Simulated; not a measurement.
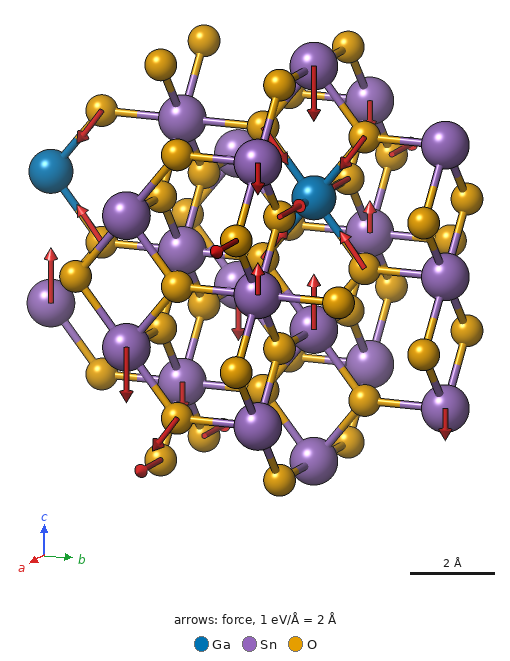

Starting geometry of a defect cell of composition GaSn7O16 with the computed forces as red arrows. Style: ball-and-stick. Shown: the atoms within 5.8 Å of the atom that moves most (axes of the conventional cell (2 times the calculation's cell)), slightly off an axis. Lengths and directions refer to the drawn axes.

Theory: DFT PBE, scalar-relativistic, plane waves, PAW. (plane-wave cutoff 420 eV; k-point mesh 3 × 3 × 3; occupations gaussian; smearing width 0.02 eV; collinear spin; atoms relaxed in a fixed cell; force threshold 0.03 eV/Å; at most 40 steps)

> Is this structure relaxed? If not, where do the atoms go?

It isn't relaxed: the largest force vector, on O atoms, is 0.75 eV/Å. The atoms end up moving mostly along the starting forces (cosine between the two patterns 0.89). The largest moves, 0.059 Å, are those of O atoms. By element the largest moves are O 0.059 Å, Sn 0.055 Å. Ga stays in place. The lattice vectors keep their values. Near-neighbour distances that change, for instance: Ga–O 2.089 → 2.037 Å, Ga–O 2.093 → 2.057 Å, O–Sn 2.089 → 2.117 Å, O–Sn 2.093 → 2.085 Å. Bond angles that change, for instance: O–Sn–O 180.0° → 177.3°, O–Sn–O 78.4° → 80.7°, Sn–O–Sn 101.6° → 99.3°. The energy falls by 0.139 eV per cell of the calculation in 3 geometry steps. The largest force component goes from 0.69 to 0.0082 eV/Å.

Limits of the set-up: the periodic images lie only 6.8 Å apart, so the values are limited by the cell's size.

Time and hardware: the PBE relaxation behind this (24 atoms in its input) took 21 s on 8 threads of Intel Xeon 6975P-C (Granite Rapids), with a peak memory of 1.8 GiB. The command was `dft run input.yaml --threads 8 --pin off --max-ram 16384MiB --backend cpu --events-out ev --progress --plain --runs-dir out`. The host was shared, so the time is rough. The program was a development build.
